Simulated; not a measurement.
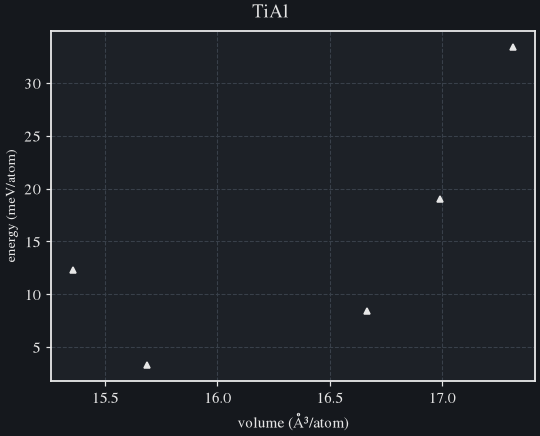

The figure shows the energy against volume for TiAl, space group P4/mmm (No. 123).

Cell as given: a = 2.837 Å, b = 2.837 Å, c = 4.059 Å, α = 90.00°, β = 90.00°, γ = 90.00°; 2 atoms.

How it was computed, with an electronic-structure code: plane-wave DFT, no spin polarisation; energies at scaled volumes of the given cell, shape and fractions fixed, counted from the fit's minimum, third-order Birch-Murnaghan fit. Level: HSE06.

- k mesh: 6×6×4
- occupations: Fermi–Dirac
- smearing width: 0.05 eV
- potentials: built-in PAW
- wave cutoff: 420 eV
- density cutoff: 1680 eV

The points at volume 16.01 Å³/atom and 16.34 Å³/atom are left out of the plot. What values does the calculation give there?

```csv
volume (Å³/atom),energy (meV/atom)
16.01,0.04
16.34,1.89
```

Limits of the calculation: coarse k mesh; shape and atomic fractions are frozen while scaling, which makes layered, chain and framework solids too stiff.

A run of the HSE06 equation of state behind this (2 atoms in its input) took 96 s (wall time) on 2 threads of AMD EPYC 7R13 (Zen 3). The host was shared, and the program was a development build.
